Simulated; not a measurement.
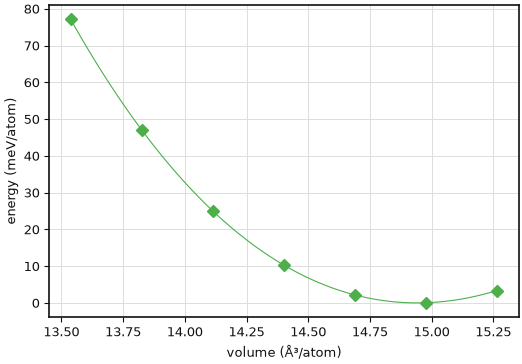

Energy against volume for SiO₂, space group P4_12_12 (No. 92).

A third-order Birch–Murnaghan fit gives V0 = 14.94 Å³/atom, B0 = 159 GPa and B′ = 4.0. The energy is 77.14 meV/atom at volume 13.54 Å³/atom and 3.37 meV/atom at 15.27 Å³/atom; the lowest computed point is at volume 14.98 Å³/atom (0.05 meV/atom), in a single well.

Method: plane-wave DFT, no spin polarisation; energies at scaled volumes of the given cell, shape and fractions fixed, counted from the fit's minimum, third-order Birch-Murnaghan fit. Level: PBE.

k mesh 6×6×4; occupations Fermi–Dirac; smearing width 0.05 eV; potentials built-in PAW; wave cutoff 420 eV; density cutoff 1680 eV.

Cell as given: a = 4.982 Å, b = 4.982 Å, c = 6.963 Å, α = 90.00°, β = 90.00°, γ = 90.00°; 12 atoms.

Keep in mind: the atomic fractions, and in a volume scan the shape, are frozen while scaling, which makes layered, chain and framework solids too stiff.

A run of the PBE equation of state behind this (12 atoms in its input) took 39 s (wall time) on 4 threads of AMD EPYC 7R13 (Zen 3). The host was shared, and the program was a development build.
